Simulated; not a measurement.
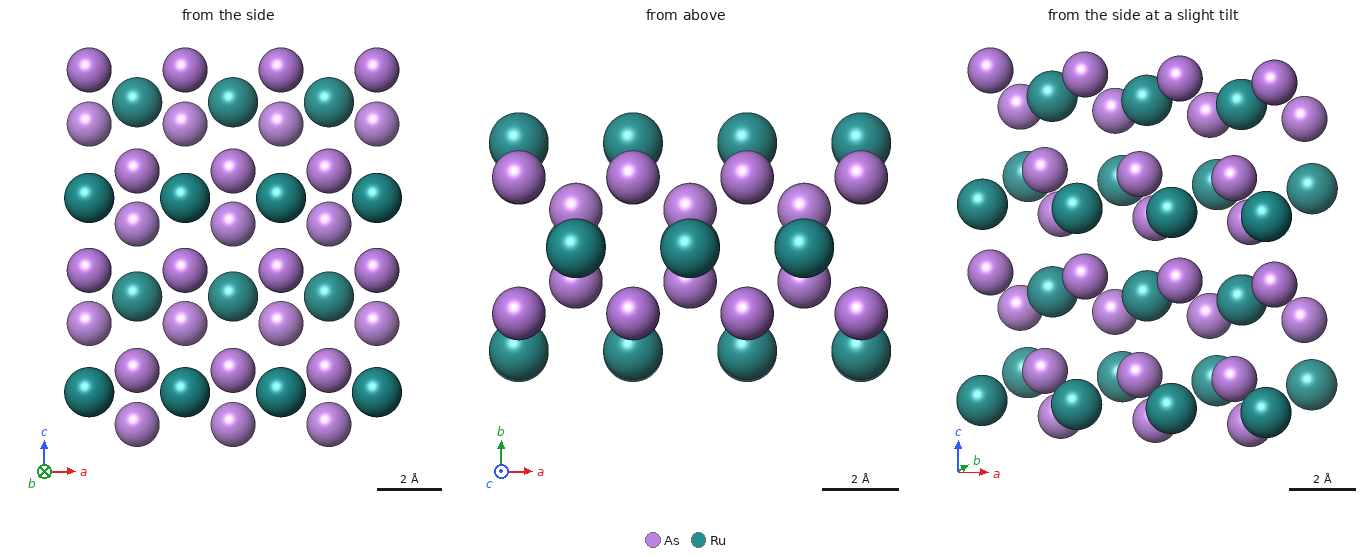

A spheres-only picture of a periodic slab, seen from the side, from above and from the side at a slight tilt. The surface normal points up in side views; the vacuum is left out. 3×1 cells are drawn in the plane, with atoms at the edges repeated.

The cell holds 8 As, 4 Ru. The slab was cut from bulk As2Ru (Pnnm).

### Which elements lie outermost on each side?

The top face ends in As, the bottom face in As. The two faces are alike.

### Read the thickness off the scale bar.

About 11 Å from the lowest to the highest atom.

### Name the atomic layers in order from the top face down.

Twelve planes: As / Ru / As / As / Ru / As / As / Ru / As / As / Ru / As.

### Index the surface.

(0 1 0).

Setup: DFT PBE, scalar-relativistic, plane waves, PAW; a 420 eV plane-wave basis, k-points on an 11×7×1 grid, Gaussian smearing of 0.05 eV, no spin polarisation.

### State the positions of the band edges relative to the top vacuum level.

The valence edge lies 5.08 eV below it (ionisation potential) and the conduction edge 4.70 eV (electron affinity). These are Kohn-Sham band edges, only estimates of the true removal and addition energies, and on cut faces they can belong to dangling-bond states in place of the bulk bands.

Starting structure: a structure based on an entry of the Crystallography Open Database, from which, or from its relaxed cell, a slab was cut. The atoms were relaxed in a fixed cell with the program, DFT PBE, scalar-relativistic, plane waves, PAW.

Cost: the PBE relaxation behind this (12 atoms in its input) needed 14 min of wall time on one thread (processor not recorded). The program was a development build.
